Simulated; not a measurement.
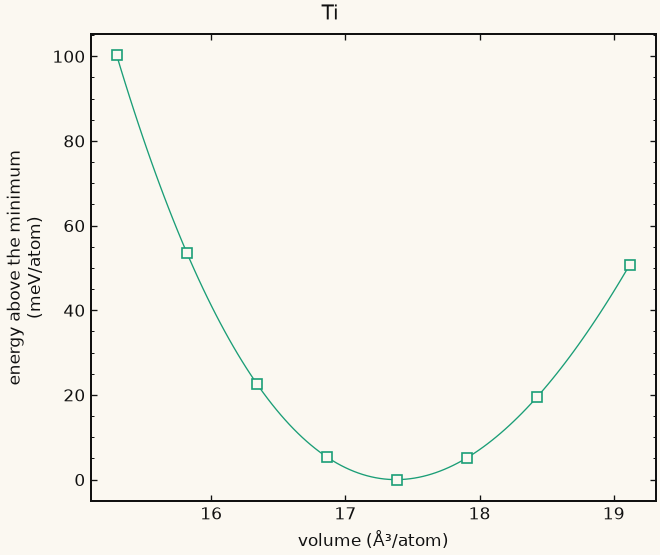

Plotted: energy above the minimum against volume for Ti, space group Fm-3m (No. 225).

Structure:
```cif
data_structure
_symmetry_space_group_name_H-M 'P 1'
_symmetry_Int_Tables_number 1
_cell_length_a 2.9076
_cell_length_b 2.9076
_cell_length_c 2.9076
_cell_angle_alpha 60.000
_cell_angle_beta 60.000
_cell_angle_gamma 60.000
_cell_volume 17.38
loop_
_atom_site_label
_atom_site_type_symbol
_atom_site_fract_x
_atom_site_fract_y
_atom_site_fract_z
_atom_site_occupancy
Ti1 Ti 0.00000 0.00000 0.00000 1
```

Calculation: third-order Birch-Murnaghan fit to density functional energies at scaled volumes of the given relaxed cell, shape and atoms relaxed at each volume (as far as symmetry leaves them free); energies count from the fitted minimum; plane waves with PAW datasets, Γ-centred k mesh. Level: PBE, no spin polarisation.

- wave cutoff: 420 eV
- k mesh: 18×18×18
- occupations: Gaussian
- smearing width: 0.1 eV

From this curve and the settings, what does the calculation give for the pressure at the same points?

The pressure falls from 16.99 GPa at volume 15.297 Å³/atom to −8.66 GPa at 19.121 Å³/atom, and changes sign near 17.38 Å³/atom.

```json
{"volume (Å³/atom)": "15.297", "pressure (GPa)": "16.99"}
{"volume (Å³/atom)": "15.818", "pressure (GPa)": "11.86"}
{"volume (Å³/atom)": "16.339", "pressure (GPa)": "7.38"}
{"volume (Å³/atom)": "16.861", "pressure (GPa)": "3.45"}
{"volume (Å³/atom)": "17.382", "pressure (GPa)": "0.00"}
{"volume (Å³/atom)": "17.904", "pressure (GPa)": "-3.01"}
{"volume (Å³/atom)": "18.425", "pressure (GPa)": "-5.65"}
{"volume (Å³/atom)": "19.121", "pressure (GPa)": "-8.66"}
```

Wall time of the runs, where recorded: PBE single point (7 runs), 1.2 to 1.8 s each on one thread of Intel Xeon Platinum 8488C (Sapphire Rapids); PBE cell relaxation, 13 s on one thread of AMD EPYC 7R43 (Zen 3). Launch command: `dft run input.yaml --threads 1 --pin off --max-ram 2560MiB --backend cpu --events-out ev --progress --plain --runs-dir out`. The times give a sense of scale, and aren't a controlled comparison. The hosts were shared with other jobs. The program was a development build.
